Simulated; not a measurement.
Input of the run:

```
crystal:
  lattice:
    - [6.3144062729, 0.0, 0.0]
    - [-3.1572031364, 5.4684362421, 0.0]
    - [0.0, 0.0, 19.1452666258]
  atoms:
    - { symbol: S, position: [0.6666666667, 0.3333333333, 0.4178578526] }
    - { symbol: S, position: [0.6666666667, 0.8333333333, 0.4178578526] }
    - { symbol: S, position: [0.1666666667, 0.3333333333, 0.4178578526] }
    - { symbol: S, position: [0.1666666667, 0.8333333333, 0.4178578526] }
    - { symbol: W, position: [0.3333333333, 0.1666666667, 0.5000316757] }
    - { symbol: W, position: [0.3333333333, 0.6666666667, 0.5000316757] }
    - { symbol: W, position: [0.8333333333, 0.1666666667, 0.5000316757] }
    - { symbol: W, position: [0.8333333333, 0.6666666667, 0.5000316757] }
    - { symbol: S, position: [0.6666666667, 0.3333333333, 0.5821421474] }
    - { symbol: S, position: [0.6666666667, 0.8333333333, 0.5821421474] }
    - { symbol: S, position: [0.1666666667, 0.3333333333, 0.5821421474] }
    - { symbol: S, position: [0.1666666667, 0.8333333333, 0.5821421474] }
basis:
  ecutwfc: 420
kpoints:
  mp_grid: { grid: [3, 3, 1] }
hamiltonian:
  xc: pbe
  dispersion: d3bj
scf:
  occupations: { method: gaussian, width: 0.05 }
output:
  forces: true
  eigenvalues: true
  write_density: true
  write_potential: true
  elf: true
  volumetric_format: npy
relax:
  adjacent_minimum: "off"
  f_tol: 0.03
  max_steps: 70
  constraints: [{ sites: [0, 1, 2, 3] }]
efield:
  axis: 3
  dipole_correction: true
  ramp_width: 0.04
```

Command:
```bash
dft run input.yaml --threads 4 --pin off --max-ram 10240MiB --backend cpu --events-out ev --progress --plain --runs-dir out
```

What does the potential across the slab give for the band edges against vacuum?

From the vacuum level at the right face the ionisation potential is 5.68 eV and the electron affinity 3.75 eV; the left face gives the same. The slab's gap, their difference before rounding, is 1.93 eV. The two vacuum levels nearly agree, so the slab has next to no dipole along its normal. The outermost atoms are 3.2 Å apart, which leaves 16.0 Å of vacuum in a cell 19.1 Å high.

Spin-orbit coupling is left out, which matters for W.

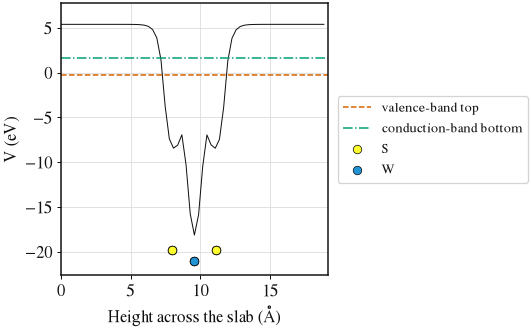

Plane-averaged electrostatic potential energy of an electron across the slab; circles at the bottom mark the heights of the atoms (positions after relaxation).
